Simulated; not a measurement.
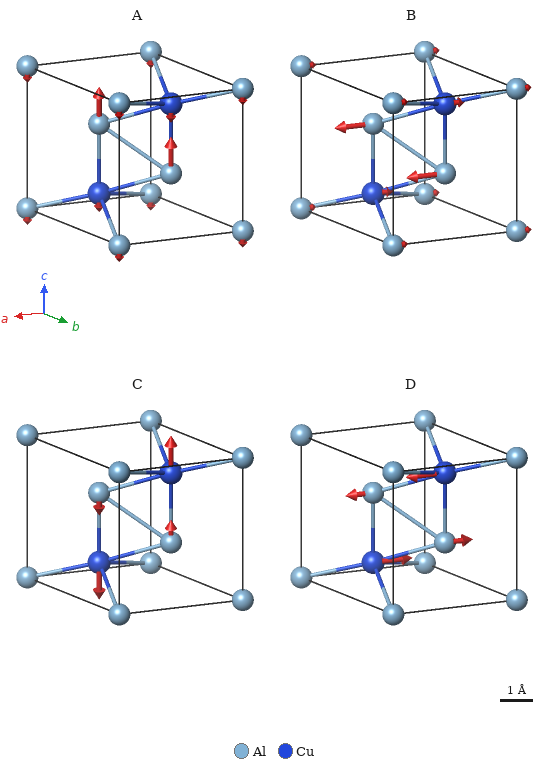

Four optical modes of solid Al₃Cu₂ relaxed at 2 GPa at the zone centre, in no order (one member of each degenerate set). The red arrows give the relative displacements of the atoms. A ball-and-stick model of the cell of the calculation, seen from a free direction.

The calculation used DFT PBE, scalar-relativistic, plane waves, PAW. (plane-wave cutoff 420 eV; k-point mesh 12 × 12 × 8; occupations fermi dirac; smearing width 0.15 eV; target pressure 2 GPa; no spin polarisation)

The frequencies depend somewhat on the k-mesh and the smearing.

### Order them from the lowest to the highest frequency (imaginary ones first).

D (123 cm⁻¹), C (151 cm⁻¹), B (198 cm⁻¹), A (319 cm⁻¹). D, E_g: The Al (1a) atoms stay at rest; all motion is along a; atoms of one kind move against one another, with no net shift of any sublattice; the kinetic energy is shared as Cu 85 %, Al 15 %. C, A₁g: The Al (1a) atoms stay at rest; all motion is along c; atoms of one kind move against one another, with no net shift of any sublattice; the kinetic energy is shared as Cu 90 %, Al 10 %. B, E_u: The Al (2d) sublattice moves against the Cu and Al (1a) sublattices, along a; the kinetic energy is shared as Al 75 %, Cu 25 %. A, A₂u: The Al (2d) sublattice moves against the Cu and Al (1a) sublattices, along c; the kinetic energy is shared as Al 77 %, Cu 23 %. The crystal is metallic in this run.

Cost: the PBE phonon run behind this took 5 min (wall time) on 2 threads of Arm Neoverse V1, with a peak memory of 2.3 GiB. Launch command: `dft run input.yaml --threads 2 --pin off --max-ram 7168MiB --backend cpu --events-out ev --progress --plain --runs-dir out`. The host was shared, so the time is rough. The program was a development build.
